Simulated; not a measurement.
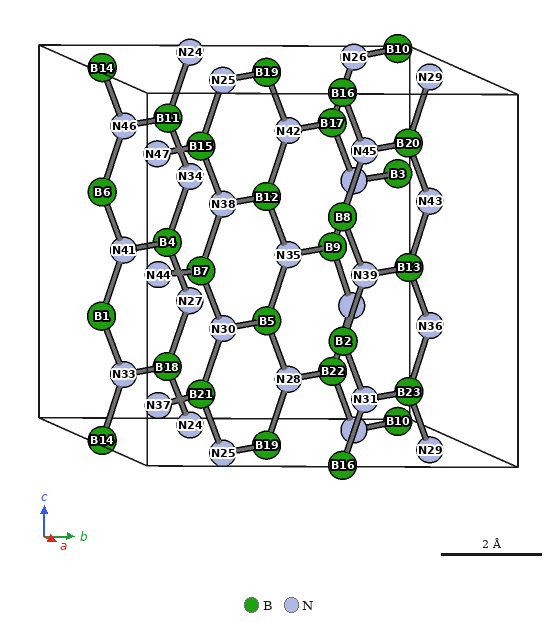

Figure 1. The structure (ball-and-stick view of the cell of the calculation, seen slightly off an axis; atoms are numbered from 1 in the order of the input). An atom can appear more than once, as a periodic image. Near neighbours in the periodic cell (some may lie outside the picture): B has 3 N at 1.41 to 1.47 Å; N has 3 B at 1.44 to 1.47 Å; N has 2 B at 1.41 Å.

# Single-point calculation, with input and output: B₂₃N₂₄ (charge −1) (part 1 of 2)

System: B₂₃N₂₄ (defect cell, 47 atoms in the cell, total charge −1).
Method: DFT PBE, scalar-relativistic, plane waves, PAW, spin-polarised.

The structure derives from a Materials Project entry. Figures and captions count atoms from 1; the log counts them from 0 in places.

Output:
```
Engine: dft, x86_64-unknown-linux-gnu
Pseudopotentials: kind: paw
Pseudopotential: B, paw, valence charge 3, recommended cutoff 420 eV (normal), B.paw
Pseudopotential: N, paw, valence charge 5, recommended cutoff 420 eV (normal), N.paw
Functional definition: PBE
  parameter kappa = 0.804
  parameter beta = 0.06672455060314922
  exchange = pbe_x(kappa = kappa, mu = beta*pi^2/3)
  correlation = pbe_c(beta = beta)
Crystal: 47 atoms, lattice volume = 395.934 Å³
Basis set: ecut = 420 eV, 7771 PW (Γ), exchange–correlation on 100×100×108 points (8 copies of the dense FFT grid, shifted against one another)
Bands: 144, of which v1, the nominal top of the filled ones, is band 95 counted from 1 (94 counted from 0)
Symmetry: 1 space group operations
Space group: P1 (ITA 1), of the structure as read, at distance tolerance 7.3e-5 Å
Magnetic group: BNS 1.1 (UNI 1), of the structure as read, at distance tolerance 7.3e-5 Å
k-points: 8
Non-local potential: B, projectors of the file, l = 0: 2, l = 1: 2, l = 2: 1
Non-local potential: N, projectors of the file, l = 0: 2, l = 1: 2, l = 2: 1
PAW form: soft (Blöchl's): semilocal exchange-correlation on the pseudo side does not see the compensation charge
PAW one-centre angular grid: B, 110 points (default); XC on 64 Gauss nodes
PAW one-centre angular grid: N, 110 points (default); XC on 64 Gauss nodes
Starting moments: Σ|m| = 2.45 μB on 12 of 47 sites
Initial wavefunctions: pseudopotential atomic-orbital guess
Functional: x = pbe(κ = 0.804, μ = 0.2195149727645171), c = pbe(β = 0.06672455060314922)
SCF iter   1: F=—  HF=-12870.980947 eV  |F-HF|=—  |Δ(HF+E_count)|=         —  Δρ=7.28e-2 (↑7.05e-2 ↓7.28e-2)  dr2=7.52e1  dr2_m=3.54e-1  M=1.120 μB ∫|m|=1.214 μB  β_m=0.30  ethr=3.10e-3  ⟨swp⟩=6.0  Hψ=10242  notcnv=0  defer=146
preconditioner: auto → Resta (q_TF=auto, 2.414 Å⁻¹)  ε∞=3.4  [insulator: Δε(μ)=0.067 eV  Ē_g=16.725 eV  σ=0.050 eV  W_gap=0.65  n_scr=94 (ndim 8)  ℏωp=25.7 eV  f_vac=0.000  D(μ)=5.32/eV (n_scr^D=22)  ε∞_Penn≈3.4]
spin=Collinear: Resta preconditioning applied to the charge; magnetization (m = ρ↑ − ρ↓) channel mixes plain (no charge-response kernel on spin).
SCF iter   2: F=—  HF=-12853.857567 eV  |F-HF|=—  |Δ(HF+E_count)|=    1.71e1  Δρ=4.36e-2 (↑4.16e-2 ↓4.36e-2)  dr2=2.58e1  dr2_m=1.92e-1  M=1.045 μB ∫|m|=1.139 μB  β_m=0.30  ethr=3.10e-3  ⟨swp⟩=2.6  Hψ=4260  notcnv=0  defer=678
SCF iter   3: F=—  HF=-12845.895536 eV  |F-HF|=—  |Δ(HF+E_count)|=    7.96e0  Δρ=2.01e-2 (↑1.92e-2 ↓2.01e-2)  dr2=3.70e0  dr2_m=9.67e-2  M=1.002 μB ∫|m|=1.097 μB  β_m=0.30  ethr=3.10e-3  ⟨swp⟩=2.8  Hψ=3280  notcnv=0  defer=678
SCF iter   4: F=—  HF=-12844.813313 eV  |F-HF|=—  |Δ(HF+E_count)|=    1.08e0  Δρ=5.09e-3 (↑5.09e-3 ↓4.97e-3)  dr2=1.02e-1  dr2_m=5.81e-2  M=1.000 μB ∫|m|=1.091 μB  β_m=0.30  ethr=1.95e-3  ⟨swp⟩=2.6  Hψ=4102  notcnv=0  defer=678
SCF iter   5: F=—  HF=-12844.862395 eV  |F-HF|=—  |Δ(HF+E_count)|=   4.91e-2  Δρ=3.89e-3 (↑3.89e-3 ↓3.82e-3)  dr2=5.15e-2  dr2_m=3.42e-2  M=1.000 μB ∫|m|=1.090 μB  β_m=0.30  ethr=5.35e-5  ⟨swp⟩=2.1  Hψ=2116  notcnv=0  defer=678
SCF iter   6: F=—  HF=-12844.911415 eV  |F-HF|=—  |Δ(HF+E_count)|=   4.90e-2  Δρ=2.49e-3 (↑2.49e-3 ↓2.16e-3)  dr2=5.06e-3  dr2_m=1.82e-2  M=1.000 μB ∫|m|=1.091 μB  β_m=0.30  ethr=2.71e-5  ⟨swp⟩=2.0  Hψ=2961  notcnv=0  defer=678
SCF iter   7: F=—  HF=-12844.919457 eV  |F-HF|=—  |Δ(HF+E_count)|=   8.04e-3  Δρ=1.93e-3 (↑1.80e-3 ↓1.93e-3)  dr2=1.46e-3  dr2_m=1.21e-2  M=1.000 μB ∫|m|=1.094 μB  β_m=0.30  ethr=2.66e-6  ⟨swp⟩=2.0  Hψ=2883  notcnv=0  defer=678
Mixer restart at iter 7: flushing history
spin-set hold released at iteration 7 (site moments contracting): the magnetisation degrees of freedom join the quasi-Newton model from the next iteration; the mixer history was flushed
SCF iter   8: F=—  HF=-12844.925043 eV  |F-HF|=—  |Δ(HF+E_count)|=   5.59e-3  Δρ=1.59e-3 (↑1.34e-3 ↓1.59e-3)  dr2=1.30e-3  dr2_m=7.50e-3  M=1.000 μB ∫|m|=1.097 μB  β_m=0.63  ethr=7.68e-7  ⟨swp⟩=2.0  Hψ=2961  notcnv=0  defer=678
SCF iter   9: F=—  HF=-12844.933874 eV  |F-HF|=—  |Δ(HF+E_count)|=   8.83e-3  Δρ=4.44e-4 (↑4.44e-4 ↓3.46e-4)  dr2=2.50e-3  dr2_m=4.35e-5  M=1.000 μB ∫|m|=1.115 μB  β_m=0.56  ethr=6.85e-7  ⟨swp⟩=3.0  Hψ=3869  notcnv=0  defer=678
SCF iter  10: F=—  HF=-12844.933653 eV  |F-HF|=—  |Δ(HF+E_count)|=   2.22e-4  Δρ=2.17e-4 (↑2.17e-4 ↓2.05e-4)  dr2=7.46e-4  dr2_m=2.85e-5  M=1.000 μB ∫|m|=1.117 μB  β_m=0.51  ethr=6.85e-7  ⟨swp⟩=2.0  Hψ=3441  notcnv=0  defer=678
SCF iter  11: F=—  HF=-12844.933582 eV  |F-HF|=—  |Δ(HF+E_count)|=   7.07e-5  Δρ=9.07e-5 (↑6.80e-5 ↓9.07e-5)  dr2=6.78e-5  dr2_m=1.38e-5  M=1.000 μB ∫|m|=1.117 μB  β_m=0.57  ethr=3.93e-7  ⟨swp⟩=2.0  Hψ=2792  notcnv=0  defer=678
SCF iter  12: F=—  HF=-12844.934151 eV  |F-HF|=—  |Δ(HF+E_count)|=   5.69e-4  Δρ=2.75e-5 (↑2.75e-5 ↓2.25e-5)  dr2=4.70e-6  dr2_m=1.32e-6  M=1.000 μB ∫|m|=1.118 μB  β_m=0.64  ethr=3.57e-8  ⟨swp⟩=1.9  Hψ=2603  notcnv=0  defer=678
SCF iter  13: F=—  HF=-12844.934153 eV  |F-HF|=—  |Δ(HF+E_count)|=   1.98e-6  Δρ=8.99e-6 (↑8.29e-6 ↓8.99e-6)  dr2=6.20e-7  dr2_m=1.15e-7  M=1.000 μB ∫|m|=1.118 μB  β_m=0.66  ethr=2.47e-9  ⟨swp⟩=2.0  Hψ=3030  notcnv=0  defer=678
SCF iter  14: F=—  HF=-12844.934153 eV  |F-HF|=—  |Δ(HF+E_count)|=   3.21e-7  Δρ=3.14e-6 (↑2.26e-6 ↓3.14e-6)  dr2=4.30e-8  dr2_m=1.34e-8  M=1.000 μB ∫|m|=1.119 μB  β_m=0.83  ethr=5.26e-11  ⟨swp⟩=15.8  Hψ=17168  notcnv=0
SCF iter  15: F=-12844.934153 eV  HF=-12844.934153 eV  |F-HF|=5.86e-10  |Δ(HF+E_count)|=   6.37e-8  Δρ=6.45e-7 (↑5.54e-7 ↓6.45e-7)  dr2=2.92e-9  dr2_m=5.43e-10  M=1.000 μB ∫|m|=1.119 μB  ethr=2.26e-11  ⟨swp⟩=3.4  Hψ=5369  notcnv=0
SCF 1 converged in 15 iterations: F = -12844.934153 eV  dr2 = 2.92e-9
  greatest PAW one-centre occupation: 0.824 electrons in one spin orbital (limit 2), on the N atom at site 31 (counted from 0), in its partial waves of l = 0
```

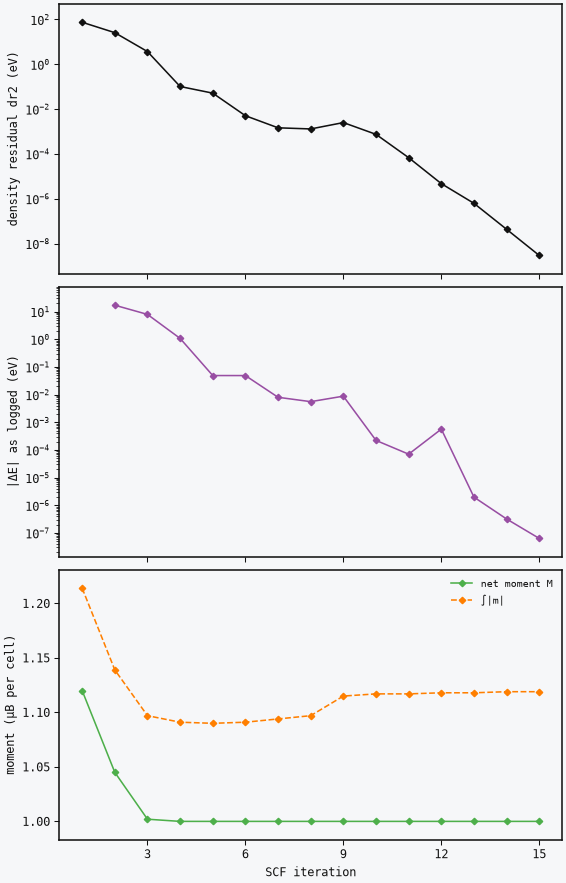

Figure 2. Convergence of the self-consistent field: density residual dr2, size of the energy change and magnetic moment against the SCF iteration. The residual falls almost steadily, with no more than small rises. The net moment goes from 1.1 to 1.0 μB per cell.

```
SCF converged after 15 iterations
Magnetization: 1.0000 μB (95.5000 up, 94.5000 down)
Absolute magnetization: 1.1202 μB (∫|ρ↑−ρ↓|, with the PAW one-centre terms)
Spin contamination: 0.0037 ħ² per cell (⟨S²⟩ above its minimum at these occupations)
Per-site moments (μB) at R_I (Å): [(-1.0137180657117463e-5, 0.597545766371016), (-1.0328417096189626e-5, 0.597575480291238), (-0.0014816198463995563, 0.5819955382363974), (-3.9230932544443585e-5, 0.5970751606720758), (-0.001114212631268316, 0.5944723245930487), (-3.228057729011766e-5, 0.5972719249876123), (0.002858879726358842, 0.5801854527513841), (-3.2279162656099446e-5, 0.5972972866183722), (0.0018037155105565259, 0.5819555613332735), (-0.0014804466423982065, 0.5820205866775205), (-2.7772273035486277e-5, 0.5973812776711923), (0.003067100887967436, 0.5953299453002319), (-3.939915543585552e-5, 0.5971103408846723), (-3.218280644655245e-5, 0.5972832129922914), (0.0002516972994273344, 0.5957640590757679), (-3.234267927704576e-5, 0.5973083343824486), (-0.0006086971326170459, 0.5954561648283844), (-3.9240948288608374e-5, 0.5970776028047932), (0.00306133275426432, 0.5953478594061451), (-2.785318178243161e-5, 0.5974366297858241), (0.0028495644453282037, 0.5801022653615313), (0.0018087001783603021, 0.5822049574146693), (-3.942736801975847e-5, 0.5971142757101815), (-7.12105418138782e-5, 0.5973083343824486), (0.005712114359043375, 0.5953478594061451), (0.006804050543564949, 0.5954561648283844), (0.00012598181284615795, 0.597575480291238), (0.02331334076080342, 0.5966959797124864), (-7.101649175711013e-5, 0.5972832129922914), (0.0010729043495550264, 0.5944723245930487), (-4.6700873948825794e-5, 0.5971142757101815), (0.3538501765512064, 0.5819555613332735), (-4.624326568474787e-5, 0.5970776028047932), (-7.12143664746478e-5, 0.5972972866183722), (0.02336304790251257, 0.5967374329601203), (0.00012695884221167905, 0.597545766371016), (0.06599227552331764, 0.5801022653615313), (0.0057188922037165295, 0.5953299453002319), (-4.611255782037548e-5, 0.5971103408846723), (0.006825847724208731, 0.5954655782946696), (-4.640233509515219e-5, 0.5970751606720758), (0.0008524478852753503, 0.596711288118129), (-7.119831732981964e-5, 0.5972719249876123), (0.06615106880857287, 0.5801854527513841), (-1.821287280977882e-5, 0.5974366297858241), (-1.8295491796123868e-5, 0.5973812776711923), (0.007469887332870099, 0.5957640590757679)]
Free energy (F): -12844.934153 eV
Harris-Foulkes:  -12844.934153 eV  (|F-HF|=5.86e-10)
Internal energy: -12844.934153 eV  (E = F + TS)
E sigma→0 (E₀):  -12844.934153 eV
Entropy (-TS):   -0.000000 eV (-0.000 meV/atom)
Fermi energy:    6.484063 eV
--- Per-component energies (eV) ---
  E_band       = -299.913711
  E_kinetic    = 4358.483547
  E_local      = -7275.052936  (includes V_loc(G=0)·N_el)
  E_nonlocal   = 1379.454184
  E_hartree    = 2249.315462
  E_xc         = -2188.188023
  E_vxc        = -2717.353983  (∫ρ·V_xc dr)
  E_paw        = -4883.761711  (= ΣΔE_a)
  E_vpaw       = -544.078231  (= ΣTr[D̂ρ^β])
  E_aug_tail   = 0.002345  (compensation charges beyond the density's cutoff)
  E_ewald      = -6485.187021
  E_smearing   = -0.000000  (= −TS)
  E_closure    = 0.000000  (closes the sum)
  E_deformation_potential = -14.534835  (in the stress; not in F)
  Σ components = -12844.934153   (vs F -12844.934153, Δ=0.00e0)
--- Forces (eV/Å), atoms counted from 1 ---
  atom   1  B     -0.04793371     0.02851635    -0.01365086
  atom   2  B     -0.04858859     0.02860495     0.01495104
  atom   3  B     -0.27757739    -0.79267079    -0.00111361
  atom   4  B     -0.01629621    -0.07288545    -0.09821043
  atom   5  B     -0.20269726     0.12162785     0.00190568
  atom   6  B     -0.03491345    -0.03932520    -0.02287089
  atom   7  B     -0.58431185     0.32734286    -0.00050965
  atom   8  B     -0.03602059    -0.03815990     0.02446444
  atom   9  B      0.29047493    -0.31892788    -0.00163570
  atom  10  B      0.55845414     0.62819615    -0.00084733
  atom  11  B      0.03511963    -0.01881347    -0.01597880
  atom  12  B     -0.05875218     0.03268902     0.00180872
  atom  13  B     -0.02025840    -0.07040426     0.09642802
  atom  14  B      0.01548198     0.05214176    -0.02201369
  atom  15  B     -0.04536238     0.02889579     0.00267488
  atom  16  B      0.01486340     0.05214726     0.02451600
  atom  17  B      0.20582600    -0.12120194     0.00149453
  atom  18  B      0.05471155     0.05000825    -0.09930531
  atom  19  B     -0.06294517     0.03226378     0.00216345
  atom  20  B      0.02879794    -0.01464991     0.01539829
  atom  21  B     -0.57226616     0.33520452    -0.00009501
  atom  22  B      0.43549771    -0.08765514    -0.00036433
  atom  23  B      0.05030073     0.05166127     0.09660930
  atom  24  N     -0.02295348    -0.03905698     0.02037517
  atom  25  N      0.21784187    -0.33513795     0.00008025
  atom  26  N     -0.31656907    -0.05777435     0.00005244
  atom  27  N      0.01107042    -0.00410778     0.04362930
  atom  28  N     -0.05185661     0.02037130     0.00158922
  atom  29  N     -0.02144720    -0.03842311    -0.02197364
  atom  30  N      0.29649954    -0.16965317     0.00017241
  atom  31  N     -0.01469859    -0.02849401    -0.05038228
  atom  32  N     -0.41316623     0.21767096     0.00214272
  atom  33  N     -0.01630728    -0.02829554     0.04550105
  atom  34  N      0.02066745     0.03717616     0.01875643
  atom  35  N     -0.04900853     0.03891207     0.00050522
  atom  36  N      0.01123299    -0.00364942    -0.04659888
  atom  37  N     -0.20036249    -0.30974540     0.00343075
  atom  38  N      0.39873365    -0.01900206     0.00184615
  atom  39  N      0.01551405     0.02631844    -0.04994679
  atom  40  N     -0.10170082     0.30810212     0.00245994
  atom  41  N      0.01462274     0.02864851     0.04698918
  atom  42  N     -0.01105298     0.00932369     0.00016725
  atom  43  N      0.02108744     0.03509989    -0.02213527
  atom  44  N      0.17745416     0.32398435     0.00156437
  atom  45  N      0.00531059    -0.00421546    -0.03310960
  atom  46  N      0.00293893    -0.00390482     0.02944300
  atom  47  N      0.34454195    -0.19875052    -0.00037684
  max |Σ_I F_I| component: 2.83e-6 eV/Å
--- Band table (eV; the first three rows and the last of 16) ---
  k-point 0 ↑: bands = ["-12.4924", "-11.9174", "-11.1574", "-11.1463", "-11.0361", "-10.9846", "-10.9517", "-10.7491", "-10.4803", "-10.3743", "-9.9068", "-9.9032", "-9.8673", "-9.8484", "-9.8018", "-9.6618", "-9.3629", "-9.2274", "-9.0394", "-8.6901", "-8.6464", "-8.6392", "-7.9912", "-7.9853", "-3.5686", "-3.1267", "-2.6057", "-2.5848", "-2.4113", "-2.3324", "-2.3229", "-2.2790", "-2.2713", "-2.2000", "-2.1488", "-2.1154", "-1.8529", "-1.8236", "-1.8222", "-1.6305", "-1.3532", "-1.1747", "-0.5219", "-0.1790", "-0.1758", "0.1303", "0.2091", "0.2278", "0.3338", "0.5097", "0.9219", "0.9699", "1.0312", "1.1359", "1.1393", "1.1441", "1.1873", "1.1911", "1.1976", "1.3578", "1.4004", "1.4212", "1.4746", "1.4779", "1.6928", "1.7236", "1.7949", "1.8347", "2.0037", "2.3256", "2.3416", "2.3630", "2.4802", "3.2625", "3.3543", "3.4114", "3.4639", "3.4673", "3.4971", "3.5193", "3.5322", "3.5704", "3.6160", "3.7516", "3.9267", "3.9598", "3.9801", "4.0249", "4.5577", "5.1402", "5.2816", "5.2970", "5.4648", "5.5001", "5.7417", "6.6596", "9.8180", "9.8645", "10.4095", "10.4409", "10.4500", "11.3932", "11.4290", "11.4344", "11.4501", "11.5365", "11.5394", "11.6144", "11.6612", "11.9180", "12.9940", "13.7809", "13.8062", "13.8176", "13.8493", "13.8992", "13.9416", "14.0267", "14.1301", "14.1419", "14.8608", "15.2211", "15.4553", "15.8071", "15.8937", "15.9368", "15.9450", "15.9790", "16.0434", "16.0760", "16.1018", "16.3898", "16.4077", "16.5166", "16.8271", "16.8741", "17.0079", "17.1886", "17.3608", "17.6135", "17.6580", "17.7444", "18.1369", "18.1470"]
  k-point 1 ↑: bands = ["-12.1662", "-12.0113", "-11.6147", "-11.4527", "-10.8346", "-10.8245", "-10.7660", "-10.7546", "-10.7519", "-10.6818", "-10.4924", "-9.7936", "-9.4734", "-9.3806", "-9.2679", "-9.2377", "-9.2240", "-9.1439", "-9.0448", "-8.9396", "-8.8997", "-8.7592", "-8.1330", "-7.9842", "-3.5720", "-3.5651", "-3.3710", "-3.2768", "-3.2289", "-3.1314", "-2.9583", "-2.3479", "-2.2504", "-2.2428", "-2.0077", "-1.2978", "-0.7499", "-0.5454", "-0.5340", "-0.4761", "-0.3524", "-0.2746", "-0.2305", "-0.2290", "-0.2205", "-0.2135", "-0.2045", "-0.1755", "-0.1091", "0.0210", "0.0757", "0.1753", "0.6035", "1.1075", "1.2277", "1.2289", "1.4015", "1.4095", "1.4098", "1.4186", "1.4203", "1.4959", "1.5103", "2.1160", "2.1340", "2.1556", "2.1847", "2.1896", "2.2136", "2.2315", "2.2991", "2.3244", "2.4287", "2.4557", "2.4921", "2.5265", "2.6932", "3.1310", "3.2171", "3.2374", "3.2717", "3.3897", "3.6310", "4.1082", "4.2348", "4.4314", "4.4475", "4.5392", "4.6460", "4.7125", "5.1046", "5.2785", "5.4532", "5.6664", "5.8481", "6.0048", "9.8760", "10.0109", "10.0118", "10.1461", "10.2265", "10.4152", "10.9516", "11.0984", "11.1407", "11.3508", "11.4210", "11.9689", "12.2811", "12.7198", "13.3306", "13.3500", "13.4311", "13.4787", "13.5237", "13.6238", "13.8938", "15.1722", "15.3456", "15.4367", "15.5870", "15.8398", "15.9146", "16.3123", "16.3962", "16.4180", "16.7138", "16.7751", "16.8046", "16.8156", "16.8522", "16.9472", "16.9481", "16.9942", "17.0250", "17.1124", "17.1355", "17.1464", "17.1720", "17.2077", "17.2622", "17.5803", "17.6992", "17.6999"]
```

Cost: the run behind this (47 atoms in its input) took 1.7 min (wall time) on 4 threads of Intel Xeon 6975P-C (Granite Rapids), with a peak memory of 1.8 GiB. The command was `dft run input.yaml --threads 4 --pin off --max-ram 10240MiB --backend cpu --events-out ev --progress --plain --runs-dir out`. The host was shared with other jobs. The program was a development build.
